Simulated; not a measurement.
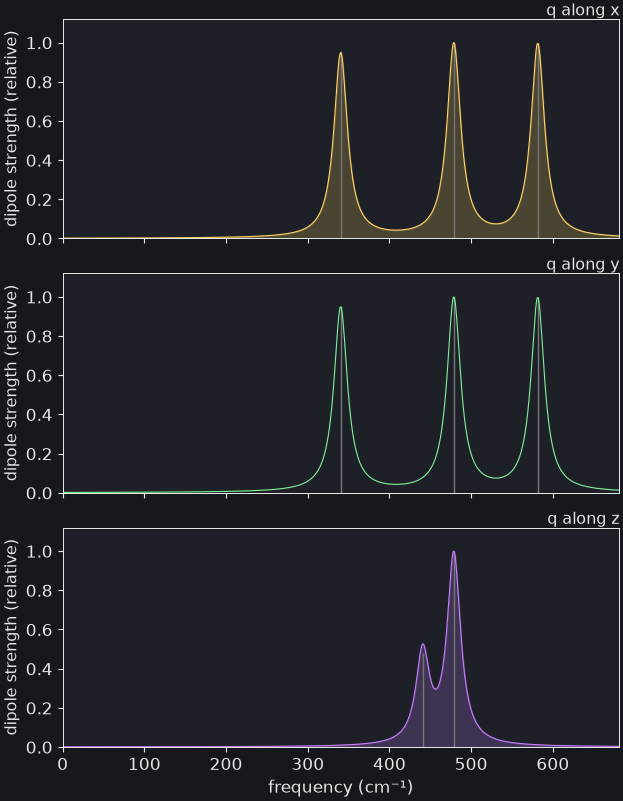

The picture above shows the polar optical modes, transverse and longitudinal, for each direction of approach to the zone centre for CaC₂, space group R-3m (No. 166). Lines are broadened by Lorentzians of 20 cm⁻¹ full width; each panel is scaled to its strongest line.

Structure:
```cif
data_structure
_symmetry_space_group_name_H-M 'P 1'
_symmetry_Int_Tables_number 1
_cell_length_a 4.0043
_cell_length_b 4.0043
_cell_length_c 4.0043
_cell_angle_alpha 51.509
_cell_angle_beta 51.509
_cell_angle_gamma 51.509
_cell_volume 36.33
loop_
_atom_site_label
_atom_site_type_symbol
_atom_site_fract_x
_atom_site_fract_y
_atom_site_fract_z
_atom_site_occupancy
Ca1 Ca 0.00000 0.00000 0.00000 1
C1 C 0.55896 0.55896 0.55896 1
C2 C 0.44104 0.44104 0.44104 1
```

Method: optical phonons of an insulator on the approach to the zone centre along x, y and z with the field of polar modes, imaginary frequencies are negative; plane waves with PAW datasets. Level: LDA, no spin polarisation.

wave cutoff 420 eV; k mesh 9×9×9; occupations fixed; pressure 30 GPa.

### Where do the polar lines stronger than 2 % of the strongest lie for each direction?

Along x the polar lines lie at 340.3, 478.8, 581.5 cm⁻¹; along y the polar lines lie at 340.3, 478.8, 581.5 cm⁻¹; along z the polar lines lie at 440.7, 478.8 cm⁻¹.

Limits of the calculation: odd k mesh can miss points on the zone edge.

The LDA phonon run behind this took 35 s on one thread (processor not recorded). The program was a development build.
